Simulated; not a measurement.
## Mo: geometry relaxation (part 2 of 2)

Continued. System: Mo (slab, 6 atoms in the cell). Method: DFT PBEsol, scalar-relativistic, plane waves, PAW, PAW set soft_1, no spin polarisation; cutoff 420 eV, 9×9×1 k-mesh, Gaussian smearing of 0.1 eV. The structure derives from an entry of the Crystallography Open Database. The input holds or restrains some coordinates.

Geometry of the input (Å; fractional positions):
```
4.4257  0.0000  0.0000
-2.2128  3.8328  0.0000
0.0000  0.0000  18.5169
Mo 0.6667  0.3333  0.3780
Mo 0.3333  0.6667  0.4268
Mo 0.0000  0.0000  0.4756
Mo 0.6667  0.3333  0.5244
Mo 0.3333  0.6667  0.5732
Mo 0.0000  0.0000  0.6220
```

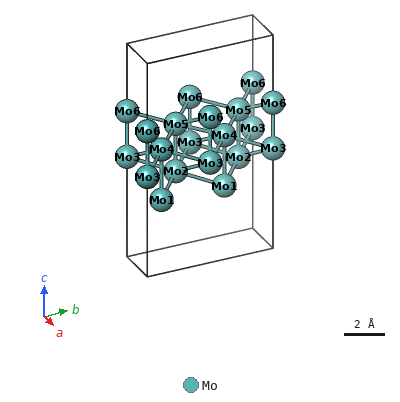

Figure 1. The geometry at step 3 of the log (ball-and-stick view of the 1 × 2 repeat of the cell, with the vacuum cut short, seen slightly off an axis; atoms are numbered from 1 in the order of the input).

## The program's output, continued
```
SCF iter   1: F=—  HF=-29377.446871 eV  |F-HF|=—  |Δ(HF+E_count)|=         —  Δρ=4.84e-4  dr2=1.02e-3  ethr=2.85e-5  p=-0.020 e·Å  D=-1.17e-2 V/Å  ΔV_dip=0.22 eV  dr2_dipole=1.08e-4  V_vac-E_F(+/−)=3.97/3.75 eV  ⟨swp⟩=2.0  Hψ=881  notcnv=0
efield: sawtooth ramp at fractional position 0.9800 (handed on by an earlier solve), width 0.0400; the density the first Hamiltonian is built on has a dipole p = -0.020 e·Å; the dipole correction subtracts the counter field D = -1.17e-2 V/Å, which shifts the + side's vacuum level by +0.22 eV against the − side's; the planar-averaged density in the ramp window peaks in size at 5.2e-6 e/Å³
preconditioner: auto → LDOS  [metal: Δε(μ)=0.053 eV  Ē_g=3.663 eV  σ=0.100 eV  W_gap=0.28  n_scr=66 (ndim 8)  ℏωp=12.6 eV  f_vac=0.591  D(μ)=8.40/eV (n_scr^D=66)  β→1.0]
SCF iter   2: F=—  HF=-29377.446796 eV  |F-HF|=—  |Δ(HF+E_count)|=   7.42e-5  Δρ=2.18e-4  dr2=2.52e-4  ethr=1.21e-6  p=-0.020 e·Å  D=-1.15e-2 V/Å  ΔV_dip=0.21 eV  dr2_dipole=1.02e-6  V_vac-E_F(+/−)=3.98/3.76 eV  ⟨swp⟩=2.0  Hψ=928  notcnv=0
SCF iter   3: F=—  HF=-29377.446773 eV  |F-HF|=—  |Δ(HF+E_count)|=   2.35e-5  Δρ=1.02e-4  dr2=7.45e-5  ethr=3.00e-7  p=-0.020 e·Å  D=-1.15e-2 V/Å  ΔV_dip=0.21 eV  dr2_dipole=3.09e-6  V_vac-E_F(+/−)=3.98/3.76 eV  ⟨swp⟩=3.3  Hψ=1247  notcnv=0
SCF iter   4: F=—  HF=-29377.446921 eV  |F-HF|=—  |Δ(HF+E_count)|=   1.48e-4  Δρ=3.48e-5  dr2=7.65e-6  ethr=8.87e-8  p=-0.020 e·Å  D=-1.15e-2 V/Å  ΔV_dip=0.21 eV  dr2_dipole=7.30e-8  V_vac-E_F(+/−)=3.98/3.77 eV  ⟨swp⟩=2.3  Hψ=742  notcnv=0
SCF iter   5: F=—  HF=-29377.446920 eV  |F-HF|=—  |Δ(HF+E_count)|=   4.45e-7  Δρ=8.44e-6  dr2=9.85e-7  ethr=9.11e-9  p=-0.020 e·Å  D=-1.15e-2 V/Å  ΔV_dip=0.21 eV  dr2_dipole=6.66e-8  V_vac-E_F(+/−)=3.98/3.77 eV  ⟨swp⟩=2.2  Hψ=840  notcnv=0
SCF iter   6: F=-29377.446921 eV  HF=-29377.446921 eV  |F-HF|=3.67e-8  |Δ(HF+E_count)|=   9.73e-8  Δρ=3.33e-6  dr2=9.20e-8  ethr=1.19e-10  p=-0.020 e·Å  D=-1.14e-2 V/Å  ΔV_dip=0.21 eV  dr2_dipole=1.34e-9  V_vac-E_F(+/−)=3.98/3.77 eV  ⟨swp⟩=9.8  Hψ=3153  notcnv=0
SCF 5 converged in 6 iterations: F = -29377.446921 eV  dr2 = 9.20e-8
relax step   5: F+E_penalty+E_count = -29377.44692055 eV  Δ(F+E_penalty+E_count) = -5.459e-4 eV  max|allowed force component| = 1.890e-2 eV/Å  Δτ_max = 0.0050 Å  (6 SCF iters, accepted)
```

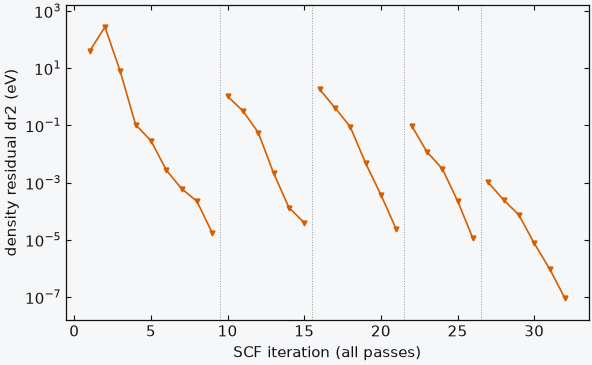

Figure 2. Convergence of the self-consistent field: density residual dr2 against the SCF iteration. The dotted lines part the SCF passes of the relaxation: geometry steps, rejected trials and re-solves on a re-selected basis. The 5 passes take 5 to 9 iterations each, 32 in all.

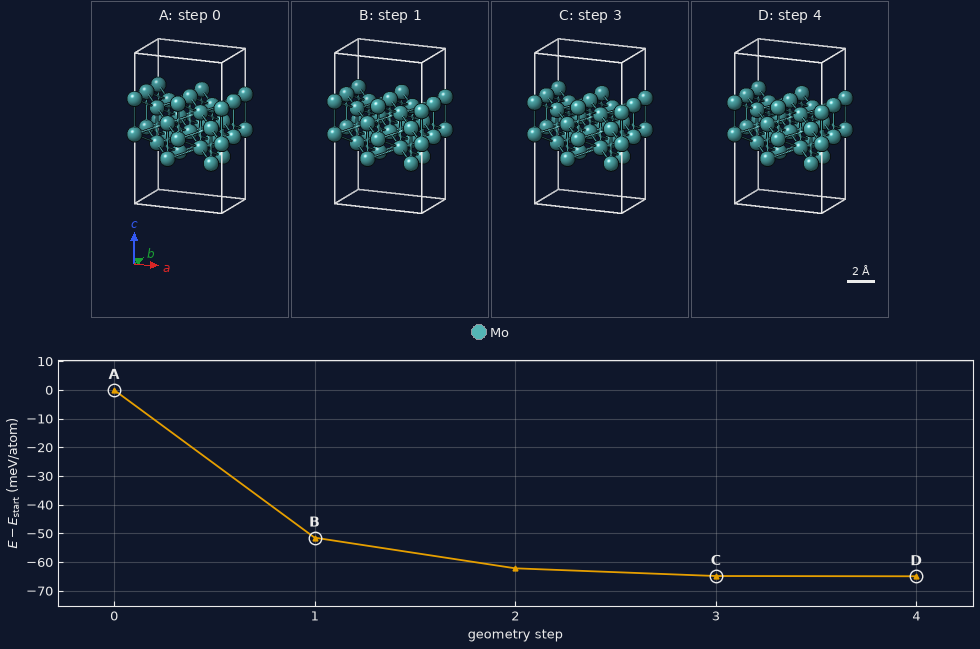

Figure 3. Frames of the restrained relaxation (ball-and-stick view of the 2 × 2 repeat of the cell, with the vacuum cut short, seen slightly off an axis) above the curves, on which the letters mark them (the first geometry is step 0 here and step 1 in the log).

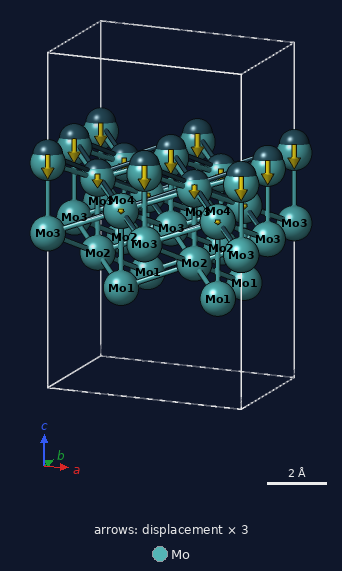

Figure 4. Start (faint) and end (solid) with the displacements as yellow arrows, magnified 3 times (ball-and-stick view of the 2 × 2 repeat of the cell, with the vacuum cut short, seen slightly off an axis). The atom that moves furthest is Mo6 (0.29 Å). The cell doesn't change. Distances before and after: Mo3–Mo6 2.710 → 2.418 Å, Mo2–Mo5 2.710 → 2.537 Å, Mo1–Mo4 2.710 → 2.644 Å, Mo5–Mo6 2.710 → 2.673 Å. Among the angles that change: Mo3–Mo6–Mo5 70.5° → 72.9°, Mo5–Mo6–Mo5 109.5° → 111.8°. After 4 geometry steps the energy has fallen by 64.9 meV per atom. Largest force component left free by the constraints: 2 eV/Å at the start, 0.019 eV/Å at the end. (Atoms are counted from 1 in the order of the input.)

```
SCF converged after 6 iterations
Free energy (F): -29377.446921 eV
Harris-Foulkes:  -29377.446921 eV  (|F-HF|=3.67e-8)
Internal energy: -29377.404896 eV  (E = F + TS)
E sigma→0 (E₀):  -29377.425908 eV
Entropy (-TS):   -0.042025 eV (-7.004 meV/atom)
Fermi energy:    3.577370 eV
Dipole field:    D = -0.011393 V/Å  (p = -0.019775 e·Å, saw-weighted, corrected)
Work function:   Φ+ = 3.9802 eV   Φ− = 3.7692 eV
Levels:          The Fermi level and band energies are counted from a zero that moves with the ramp; work functions are not
--- Per-component energies (eV) ---
  E_band       = -1774.325752
  E_kinetic    = 2529.750944
  E_local      = -65358.388685  (includes V_loc(G=0)·N_el)
  E_nonlocal   = 910.566080
  E_hartree    = 31209.413280
  E_xc         = -1043.419598
  E_vxc        = -1304.858534  (∫ρ·V_xc dr)
  E_paw        = -18928.898766  (= ΣΔE_a)
  E_vpaw       = -970.196399  (= ΣTr[D̂ρ^β])
  E_aug_tail   = 0.000290  (compensation charges beyond the density's cutoff)
  E_efield     = 0.000113  (sawtooth field / dipole correction)
  E_vefield    = -0.084576  (∫n·V_field dr)
  E_ewald      = 21302.315647
  E_core_change = 1.255800  (= ΣΔE_core)
  E_smearing   = -0.042025  (= −TS)
  E_closure    = 0.000000  (closes the sum)
  Σ components = -29377.446921   (vs F -29377.446921, Δ=0.00e0)
--- Forces (eV/Å), atoms counted from 1 ---
  atom   1  Mo     0.00000000     0.00000000     1.65575665
  atom   2  Mo     0.00000000     0.00000000    -0.17098305
  atom   3  Mo    -0.00000000     0.00000000    -1.47181623
  atom   4  Mo    -0.00000000     0.00000000    -0.01890145
  atom   5  Mo    -0.00000000     0.00000000    -0.00238252
  atom   6  Mo     0.00000000     0.00000000     0.00829449
  max |Σ_I F_I| component: 3.21e-5 eV/Å
--- Band table (eV; the first three rows and the last of 12) ---
  k-point 0: bands = ["-57.4916", "-57.2395", "-57.1878", "-57.1527", "-57.0160", "-56.9354", "-32.0155", "-31.8711", "-31.8711", "-31.8220", "-31.7651", "-31.7651", "-31.6092", "-31.4859", "-31.4859", "-31.1461", "-31.1461", "-31.0265", "-30.9317", "-30.8219", "-30.8219", "-30.7185", "-30.7156", "-30.7156", "-2.5707", "-1.3036", "-1.3036", "-0.1797", "0.5318", "0.5318", "0.8807", "0.8841", "0.8841", "1.0475", "1.5668", "1.5668", "1.7904", "2.3131", "2.3131", "2.3236", "2.3236", "2.5994", "3.5013", "4.7863", "4.7863", "4.8908", "4.8908", "5.1752", "5.3572", "5.3572", "5.7486"]
  k-point 1: bands = ["-57.4808", "-57.2371", "-57.1920", "-57.1535", "-57.0189", "-56.9414", "-32.0369", "-31.9625", "-31.9323", "-31.8350", "-31.6892", "-31.6679", "-31.6211", "-31.4776", "-31.4471", "-31.1367", "-31.1271", "-31.0249", "-30.9374", "-30.8417", "-30.8217", "-30.7485", "-30.7155", "-30.7082", "-2.4080", "-1.2102", "-1.2041", "-0.2758", "0.3678", "0.4571", "0.6139", "0.7839", "0.9483", "1.1333", "1.5895", "1.6715", "1.9708", "2.2003", "2.3658", "2.5530", "2.5761", "2.6747", "3.5829", "4.5999", "4.6280", "4.8938", "4.9265", "5.2171", "5.2971", "5.3926", "5.7098"]
  k-point 2: bands = ["-57.4500", "-57.2352", "-57.2032", "-57.1530", "-57.0267", "-56.9572", "-32.1010", "-32.0770", "-31.9576", "-31.8462", "-31.6704", "-31.6426", "-31.5151", "-31.4251", "-31.3491", "-31.1236", "-31.1152", "-31.0420", "-30.9266", "-30.9054", "-30.8223", "-30.7909", "-30.7149", "-30.6973", "-1.9659", "-0.9989", "-0.9140", "-0.4703", "0.0157", "0.3676", "0.4144", "0.7475", "1.0250", "1.1502", "1.5798", "1.7034", "1.9184", "2.1975", "2.5017", "2.9103", "2.9163", "3.2876", "3.7412", "4.2287", "4.3748", "4.8684", "4.9917", "5.0924", "5.1310", "5.2800", "5.6102"]
  k-point 11: bands = ["-57.3085", "-57.2884", "-57.2546", "-57.1220", "-57.0543", "-57.0017", "-32.2092", "-32.1210", "-31.9670", "-31.7969", "-31.7812", "-31.6720", "-31.4642", "-31.3292", "-31.2344", "-31.1149", "-31.0891", "-31.0117", "-30.9937", "-30.8663", "-30.8387", "-30.7741", "-30.7638", "-30.6709", "-0.8306", "-0.7300", "-0.6206", "-0.3435", "-0.2707", "-0.1621", "1.0479", "1.0964", "1.1113", "1.3618", "1.5134", "1.6474", "2.3460", "2.3556", "2.4980", "2.9069", "3.0019", "3.3838", "3.7713", "4.1372", "4.2717", "4.3127", "4.5743", "4.5984", "4.9133", "4.9827", "5.2642"]
--- Relaxed structure (5 steps of the walk, 5 accepted, 0 SCFs on fresh bases) ---
  F+E_penalty+E_count = -29377.44692055 eV   max|allowed force component| = 1.890e-2 eV/Å
  atoms:
    - { symbol: Mo, position: [0.6666666666666666, 0.3333333333333333, 0.3780321546999999] }
    - { symbol: Mo, position: [0.3333333333333333, 0.6666666666666666, 0.42681929279999997] }
    - { symbol: Mo, position: [0.0, 0.0, 0.4756064308999998] }
    - { symbol: Mo, position: [0.6666666666666666, 0.3333333333333333, 0.5207933979236429] }
    - { symbol: Mo, position: [0.3333333333333333, 0.6666666666666666, 0.5638462014637835] }
    - { symbol: Mo, position: [-1.840033468867565e-29, 2.443148690300356e-18, 0.6061891210131293] }
```

## Trajectory as extended XYZ (Å, eV, eV/Å), 5 frames, from step=1 to step=5
```
6
Lattice="4.4257 0.0000 0.0000 -2.2128 3.8328 0.0000 0.0000 0.0000 18.5169" Properties=species:S:1:pos:R:3:forces:R:3 step=1 energy=-29377.05743
Mo    2.2128    1.2776    7.0000    0.0000   0.0000   2.0325
Mo    0.0000    2.5552    7.9034    0.0000   0.0000   0.5109
Mo    0.0000    0.0000    8.8068    0.0000   0.0000  -0.0883
Mo    2.2128    1.2776    9.7102    0.0000   0.0000   0.0883
Mo    0.0000    2.5552   10.6136    0.0000   0.0000  -0.5109
Mo    0.0000    0.0000   11.5169    0.0000   0.0000  -2.0325
6
Lattice="4.4257 0.0000 0.0000 -2.2128 3.8328 0.0000 0.0000 0.0000 18.5169" Properties=species:S:1:pos:R:3:forces:R:3 step=2 energy=-29377.36617
Mo    2.2128    1.2776    7.0000    0.0000   0.0000   1.7853
Mo    0.0000    2.5552    7.9034    0.0000   0.0000   0.4557
Mo    0.0000    0.0000    8.8068    0.0000   0.0000  -0.7306
Mo    2.2128    1.2776    9.7079    0.0000   0.0000  -0.1197
Mo    0.0000    2.5552   10.5506    0.0000   0.0000  -0.7868
Mo    0.0000    0.0000   11.3209    0.0000   0.0000  -0.6045
6
Lattice="4.4257 0.0000 0.0000 -2.2128 3.8328 0.0000 0.0000 0.0000 18.5169" Properties=species:S:1:pos:R:3:forces:R:3 step=3 energy=-29377.43027
Mo    2.2128    1.2776    7.0000    0.0000   0.0000   1.6668
Mo    0.0000    2.5552    7.9034    0.0000   0.0000  -0.5081
Mo    0.0000    0.0000    8.8068    0.0000   0.0000  -1.7352
Mo    2.2128    1.2776    9.6445    0.0000   0.0000  -0.1259
Mo    0.0000    2.5552   10.3889    0.0000   0.0000   0.6163
Mo    0.0000    0.0000   11.2024    0.0000   0.0000   0.0831
6
Lattice="4.4257 0.0000 0.0000 -2.2128 3.8328 0.0000 0.0000 0.0000 18.5169" Properties=species:S:1:pos:R:3:forces:R:3 step=4 energy=-29377.44637
Mo    2.2128    1.2776    7.0000    0.0000   0.0000   1.6745
Mo    0.0000    2.5552    7.9034    0.0000   0.0000  -0.2009
Mo    0.0000    0.0000    8.8068    0.0000   0.0000  -1.4453
Mo    2.2128    1.2776    9.6484    0.0000   0.0000  -0.0460
Mo    0.0000    2.5552   10.4357    0.0000   0.0000   0.0935
Mo    0.0000    0.0000   11.2294    0.0000   0.0000  -0.0744
6
Lattice="4.4257 0.0000 0.0000 -2.2128 3.8328 0.0000 0.0000 0.0000 18.5169" Properties=species:S:1:pos:R:3:forces:R:3 step=5 energy=-29377.44692
Mo    2.2128    1.2776    7.0000    0.0000   0.0000   1.6558
Mo    0.0000    2.5552    7.9034    0.0000   0.0000  -0.1710
Mo    0.0000    0.0000    8.8068    0.0000   0.0000  -1.4718
Mo    2.2128    1.2776    9.6435    0.0000   0.0000  -0.0189
Mo    0.0000    2.5552   10.4407    0.0000   0.0000  -0.0024
Mo    0.0000    0.0000   11.2248    0.0000   0.0000   0.0083
```

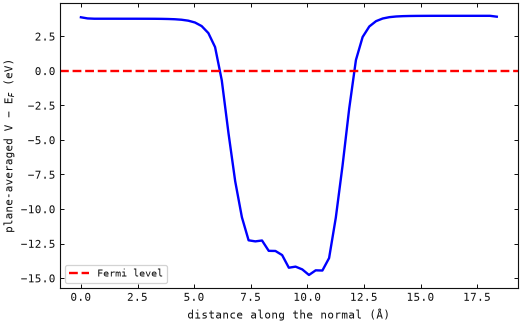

Figure 5. Plane average of the electrostatic potential energy of an electron across the cell, from the Fermi level. The vacuum level lies 3.98 eV above the Fermi level on the upper side and 3.77 eV on the lower.

Run time: a run of the PBEsol relaxation behind this (6 atoms in its input) took 1.7 min of wall time on one thread of Intel Xeon Platinum 8259CL (Skylake/Cascade Lake), with a peak memory of 0.56 GiB. Command: `dft run input.yaml --threads 1 --pin off --max-ram 3072MiB --backend cpu --events-out ev --progress --plain --runs-dir out`. The host was shared with other jobs. The program was a development build.
